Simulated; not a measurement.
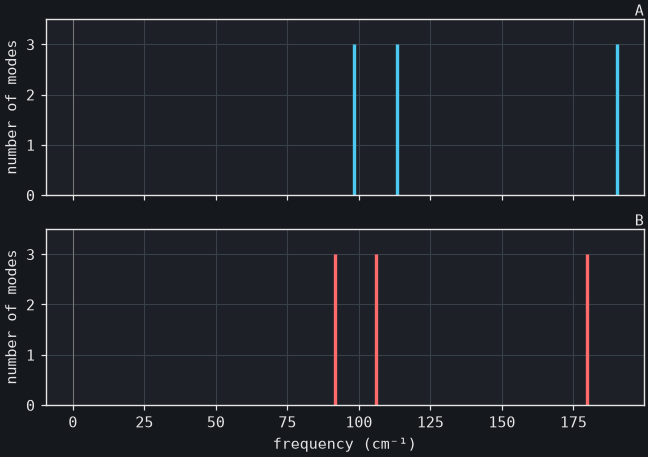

The figure compares two calculations of the zone-centre optical phonon frequencies (the three acoustic modes are left out). The first is for SnPt₃, space group Pm-3m (No. 221).

The given structure:
```
CELL_PARAMETERS angstrom
3.98038 0.00000 0.00000
0.00000 3.98038 0.00000
0.00000 0.00000 3.98038
ATOMIC_POSITIONS crystal
Sn 0.00000 0.00000 0.00000
Pt 0.00000 0.50000 0.50000
Pt 0.50000 0.00000 0.50000
Pt 0.50000 0.50000 0.00000
```

Calculation: harmonic phonon frequencies at the zone centre with atoms at rest in the given cell, without the long-range term of polar modes, the three translations left out, imaginary frequencies are negative; plane waves with PAW datasets, Γ-centred k mesh. Level: LDA, no spin polarisation.

wave cutoff 420 eV; k mesh 10×10×10; occupations Fermi–Dirac; smearing width 0.15 eV; pressure 0 GPa; phonon method linear response.

In the second, the cell is compressed by 2.0 % in volume, to 15.45 Å³/atom.

> Which of A and B is the second calculation, and what did the change do?

A. The highest mode rises from 179.8 to 190.1 cm⁻¹ (+5.7 %) and the lowest optical mode rises from 91.5 to 98.4 cm⁻¹ (+7.5 %). The shift of the highest mode amounts to a Grüneisen parameter of 2.76.

For both, limits of the calculation: metal sensitive to the k mesh.

Time and hardware: of two timed runs behind this (LDA phonon), the shorter took 2.9 min of wall time and the longer 4.6 min, on one thread of Arm Neoverse V1 or Intel Xeon Platinum 8259CL (Skylake/Cascade Lake). Launch command: `dft run input.yaml --threads 1 --pin off --max-ram 3072MiB --backend cpu --events-out ev --progress --plain --runs-dir out`. The hosts were shared with other jobs. The program was a development build.
